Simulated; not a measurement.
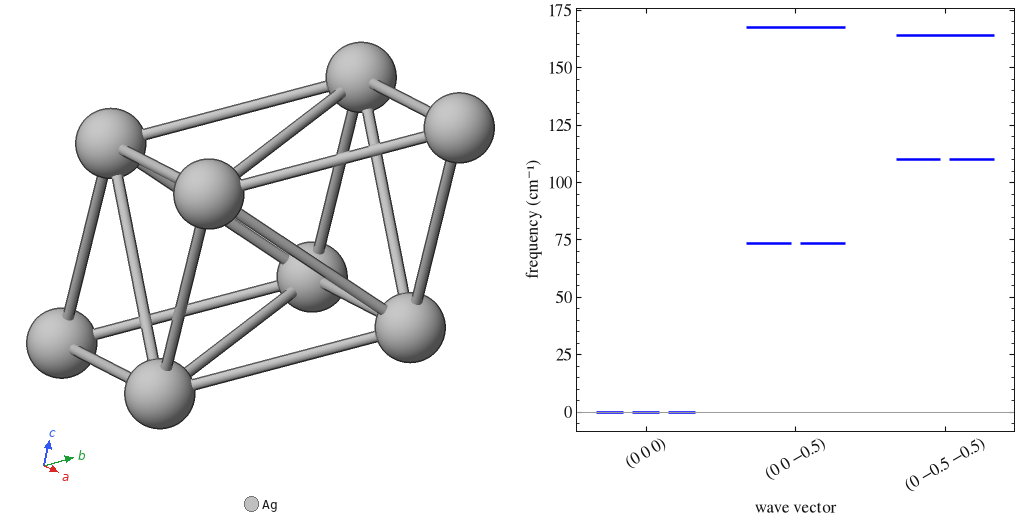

Plotted: phonon frequencies at several wave vectors (in fractions of the reciprocal vectors of the given cell) for Ag, space group Fm-3m (No. 225). Imaginary frequencies are drawn as negative. The cell is drawn beside the plot.

Structure:
```xyz
1
Lattice="0.0000 2.0603 2.0603 2.0603 0.0000 2.0603 2.0603 2.0603 0.0000" Properties=species:S:1:pos:R:3 pbc="T T T"
Ag    0.0000    0.0000    0.0000
```

Method: harmonic phonon frequencies at the irreducible points of a q mesh with atoms at rest in the given cell, q in fractions of the reciprocal cell vectors, no long-range term at q = 0, imaginary frequencies are negative, the first points where there are many; plane waves with PAW datasets. Level: PBE, no spin polarisation.

```json
{"setting": "wave cutoff", "value": "420 eV"}
{"setting": "k mesh", "value": "20×20×20"}
{"setting": "occupations", "value": "Fermi–Dirac"}
{"setting": "smearing width", "value": "0.15 eV"}
{"setting": "volume relative to the relaxed cell", "value": "0.98"}
{"setting": "phonon method", "value": "linear response"}
{"setting": "q mesh", "value": "2×2×2"}
```

Is the structure dynamically stable by these modes?

Answer. No frequency is imaginary, so the structure is stable to these displacements at the wave vectors computed.

What is the highest frequency?

Answer. The highest mode among the wave vectors computed lies at 167.4 cm⁻¹, at (0 0 −0.5).

Note: metal sensitive to the k mesh.

The computed values:

```tsv
at	frequency (cm⁻¹)
(0 0 0)	0.0
(0 0 0)	0.0
(0 0 0)	0.0
(0 0 -0.5)	73.6
(0 0 -0.5)	73.6
(0 0 -0.5)	167.4
(0 -0.5 -0.5)	110.2
(0 -0.5 -0.5)	110.2
(0 -0.5 -0.5)	164.2
```

Timing: the PBE phonon run behind this needed 70 s (wall time) on one thread of Intel Xeon Platinum 8488C (Sapphire Rapids), with a peak memory of 1.4 GiB. Command: `dft run input.yaml --threads 1 --pin off --max-ram 3072MiB --backend cpu --events-out ev --progress --plain --runs-dir out`. The host was shared with other jobs. The program was a development build.
